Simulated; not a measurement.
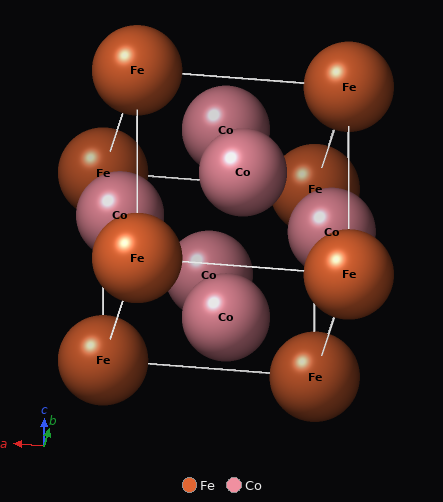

Drawn in the spheres-only manner and seen from a general direction. The edges of the conventional unit cell are marked. Cell: a = 3.536 Å, b = 3.536 Å, c = 3.536 Å, α = 90.00°, β = 90.00°, γ = 90.00°.

Chemical formula FeCo₃. Space group: Pm-3m (No. 221). Lattice: primitive cubic. Type of structure: Cu₃Au (L1₂) type. Content of the cell: 1 Fe, 3 Co (Z = 1). Fe is surrounded by twelve Co in a cuboctahedral arrangement at about 2.5 Å. Co bonds to eight Co and four Fe in a cuboctahedral arrangement (about 2.5 Å to Co, 2.5 Å to Fe).

Source of the structure: a structure listed in the Materials Project. Earlier steps of the study, as a rule a relaxation of our own, may have changed the cell and positions, so they can lie some per cent off the listed ones. A calculation with the program used it as input.

At this level of theory the run's own cell isn't at rest (stretched, at -16 GPa), so its distances can differ from those at equilibrium, the more so the softer the solid.

A run of the PBEsol single point behind this (8 atoms in its input) took 4.1 min on one thread of Arm Neoverse V1, with a peak memory of 1.2 GiB. Command: `dft run input.yaml --threads 1 --pin off --max-ram 2560MiB --backend cpu --events-out ev --progress --plain --runs-dir out`. The host was shared, and the program was a development build.
